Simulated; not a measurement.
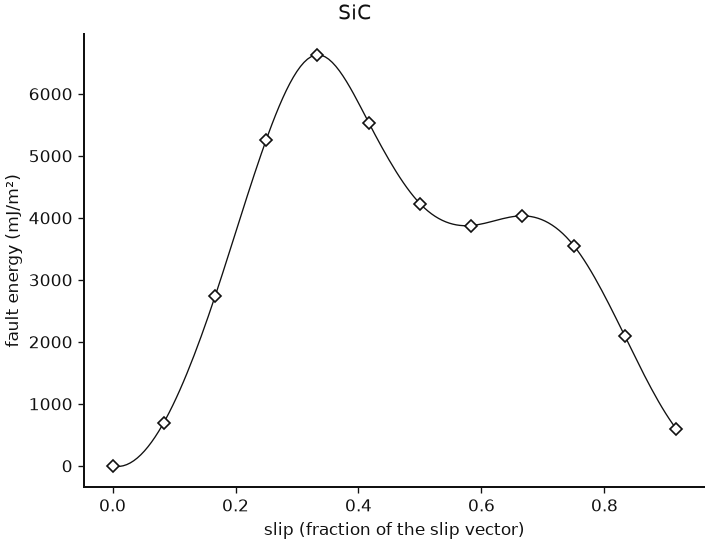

The figure shows the fault energy against slip for SiC, space group F-43m (No. 216).

Structure:
```yaml
crystal:
  lattice:
    - [2.17400, -2.17400, 0.00000]
    - [2.17400, 0.00000, -2.17400]
    - [8.69600, 8.69600, 8.69600]
  atoms:
    - { symbol: Si, position: [0.66667, 0.66667, 0.06247] }
    - { symbol: Si, position: [0.00000, 0.00000, 0.89580] }
    - { symbol: Si, position: [0.33333, 0.33333, 0.22913] }
    - { symbol: Si, position: [0.66667, 0.66667, 0.56247] }
    - { symbol: Si, position: [0.00000, 0.00000, 0.39580] }
    - { symbol: Si, position: [0.33333, 0.33333, 0.72913] }
    - { symbol: C, position: [0.66667, 0.66667, 0.43747] }
    - { symbol: C, position: [0.00000, 0.00000, 0.27080] }
    - { symbol: C, position: [0.33333, 0.33333, 0.60413] }
    - { symbol: C, position: [0.66667, 0.66667, 0.93747] }
    - { symbol: C, position: [0.00000, 0.00000, 0.77080] }
    - { symbol: C, position: [0.33333, 0.33333, 0.10413] }
```

Calculation: rigid slide of a crystal across a plane by tilting cell vector c, one fault a cell, unrelaxed, by plane-wave density functional theory with PAW datasets, free energies less that of the undisturbed cell; scalar-relativistic. Level: r2SCAN, no spin polarisation.

```
          setting                                       value
      wave cutoff                                      500 eV
           k mesh                                     10×10×2
      occupations                                    Gaussian
   smearing width                                     0.05 eV
          k shift                      (0, 0, 0) (mesh steps)
            start                                    as given
height of the cut               0 (fraction of cell vector c)
      slip vector  (1, 1) (multiples of cell vectors a and b)
```

From this curve and the settings, what does the calculation give for the shear traction and gap on the k mesh at the same points?

The shear traction goes from 0.00 GPa at slip 0.0000 to −25.64 GPa at 0.9167, not monotonically, with a high of 56.38 GPa at 0.1667 and a low of −38.08 GPa at 0.8333. The gap on the k mesh stays open and runs from 1.710 eV at slip 0.0000 to 1.372 eV at 0.9167, with its least value, 0.220 eV, at 0.3333.

```json
{"slip (fraction of the slip vector)": "0.0000", "shear traction (GPa)": "0.00", "gap on the k mesh (eV)": "1.710"}
{"slip (fraction of the slip vector)": "0.0833", "shear traction (GPa)": "31.93", "gap on the k mesh (eV)": "1.358"}
{"slip (fraction of the slip vector)": "0.1667", "shear traction (GPa)": "56.38", "gap on the k mesh (eV)": "0.976"}
{"slip (fraction of the slip vector)": "0.2500", "shear traction (GPa)": "51.75", "gap on the k mesh (eV)": "0.501"}
{"slip (fraction of the slip vector)": "0.3333", "shear traction (GPa)": "0.03", "gap on the k mesh (eV)": "0.220"}
{"slip (fraction of the slip vector)": "0.4167", "shear traction (GPa)": "-35.16", "gap on the k mesh (eV)": "0.815"}
{"slip (fraction of the slip vector)": "0.5000", "shear traction (GPa)": "-19.74", "gap on the k mesh (eV)": "1.316"}
{"slip (fraction of the slip vector)": "0.5833", "shear traction (GPa)": "1.98", "gap on the k mesh (eV)": "1.188"}
{"slip (fraction of the slip vector)": "0.6667", "shear traction (GPa)": "0.00", "gap on the k mesh (eV)": "1.221"}
{"slip (fraction of the slip vector)": "0.7500", "shear traction (GPa)": "-23.26", "gap on the k mesh (eV)": "1.091"}
{"slip (fraction of the slip vector)": "0.8333", "shear traction (GPa)": "-38.08", "gap on the k mesh (eV)": "0.962"}
{"slip (fraction of the slip vector)": "0.9167", "shear traction (GPa)": "-25.64", "gap on the k mesh (eV)": "1.372"}
```

Caveats: reference crystal is not relaxed.

Time and hardware: 12 of the runs behind this (r2SCAN single point; inputs of 12 atoms) took 19 to 62 s of wall time each (median 47 s), on 2 threads of Intel Xeon at 2.5 GHz (Skylake/Cascade Lake). Launch command: `dft run input.yaml --threads 2 --pin off --max-ram 5120MiB --backend cpu --events-out ev --progress --plain --runs-dir out`. The hosts were shared with other jobs. The program was a development build.
